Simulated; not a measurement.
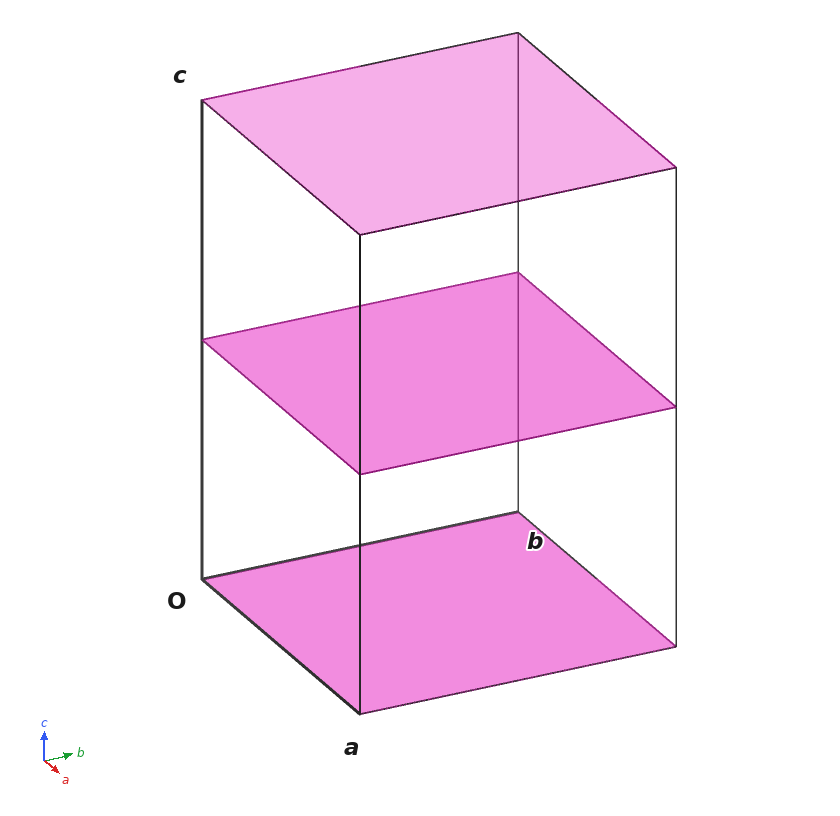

Crystal: CuAgSe, the geometry relaxed with DFT r2SCAN, scalar-relativistic, plane waves, PAW. Every member of one family of equally spaced planes, hx + ky + lz = a whole number, that cuts the unit cell is shaded (one member passes through the origin O). Symmetry computed with spglib at a tolerance of 0.002 Å; standard conventional cell.

a = 4.126 Å, b = 4.127 Å, c = 6.185 Å, α = 90.00°, β = 90.00°, γ = 90.00°.

Question: What are the Miller indices?

Answer: (0 0 2); the opposite sign names the same planes. The member next to the origin meets the axes a never, b never, c at 1/2.

Question: What is the spacing?

Answer: d = 3.092 Å.

Run time: the r2SCAN cell relaxation behind this (6 atoms in its input) took 5.2 min of wall time on one thread of Intel Xeon Platinum 8488C (Sapphire Rapids). The host was shared, and the program was a development build.
